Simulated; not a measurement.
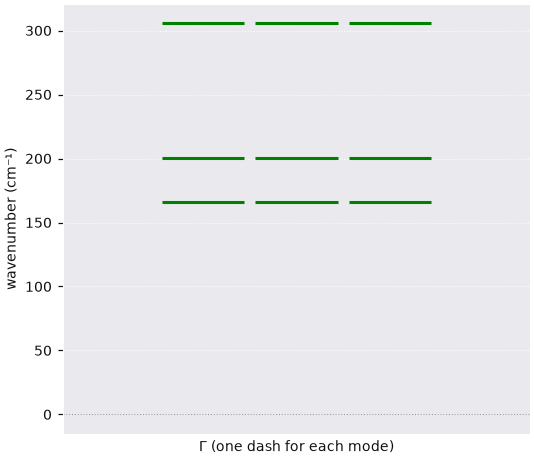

The picture above shows the zone-centre optical phonon frequencies (the three acoustic modes are left out).

Method: harmonic phonon frequencies at the zone centre with atoms at rest in the given cell, without the long-range term of polar modes, the three translations left out, imaginary frequencies are negative; plane waves with PAW datasets, Γ-centred k mesh. Level: LDA, no spin polarisation.

Question: For which of these solids was it computed?
A. AlCu₃, Fm-3m (No. 225), 11.6 Å³/atom
B. Ti₂AlC, P6_3/mmc (No. 194), 13.3 Å³/atom
C. CaZn₂Sb₂, P-3m1 (No. 164), 23.8 Å³/atom

Answer: A, AlCu₃: modes from 166.4 to 305.6 cm⁻¹. The others give: Ti₂AlC, modes from 98.3 to 671.7 cm⁻¹; CaZn₂Sb₂, modes from 42.2 to 187.7 cm⁻¹.

For AlCu₃, limits of the calculation: metal sensitive to the k mesh.

For CaZn₂Sb₂, limits of the calculation: metal sensitive to the k mesh.

For Ti₂AlC, limits of the calculation: metal sensitive to the k mesh.

Cost: 3 timed runs behind this (LDA phonon) needed 61 s to 5.2 min of wall time each, on 1 to 2 threads of various AMD EPYC and Intel Xeon processors. The hosts were shared, and the program was a development build.
